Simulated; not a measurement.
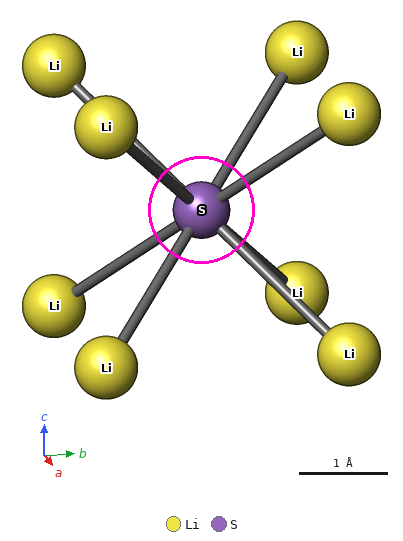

Perfect Li₂S. The picture is a ball-and-stick view of the atoms within 3.3 Å of one point, seen slightly off an axis.

All numbers below come from an electronic-structure code, DFT PBEsol, scalar-relativistic, plane waves, PAW. Set-up: plane-wave cutoff 420 eV; k-point mesh 2 × 2 × 2; occupations gaussian; smearing width 0.01 eV; mesh shifted by (0.5, 0.5, 0.5); collinear spin. The cell is small and the k-mesh coarse, so the numbers are rough. The axes drawn are those of the host's conventional cell.

A sulfur atom is replaced by chlorine at the ringed place, in charge state 0. The supercell has 48 sites, and the atoms are relaxed at the host's cell.

Predict the relaxed surroundings of the defect.

Answer. In the host the S atom has 8 Li at 2.45 Å; the Cl atom ends with 8 Li at 2.62 Å. Of the host's atoms, a lithium atom moves furthest from its site, by 0.17 Å. Relaxing the atoms from the host's sites lowers the energy by 0.41 eV. At a tolerance of 0.02 Å the relaxed supercell has space group Im-3m.

The relaxed defect, seen from the same direction:

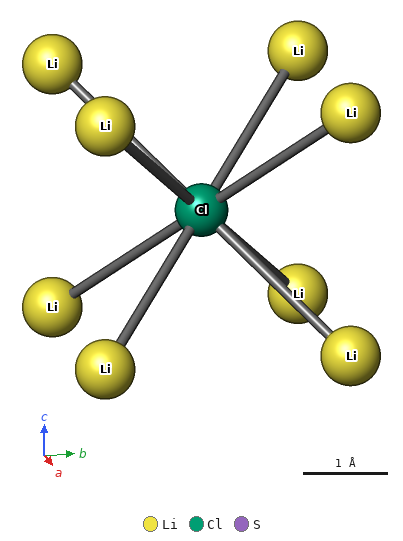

Wall-clock times with 48 atoms in the input, where recorded: PBEsol single point, 4.5 s on 4 threads of Arm Neoverse V2; PBEsol relaxation, 57 s on 4 threads of Arm Neoverse V1. Each time covers all that its run computed. The machines were shared, and the program was a development build.
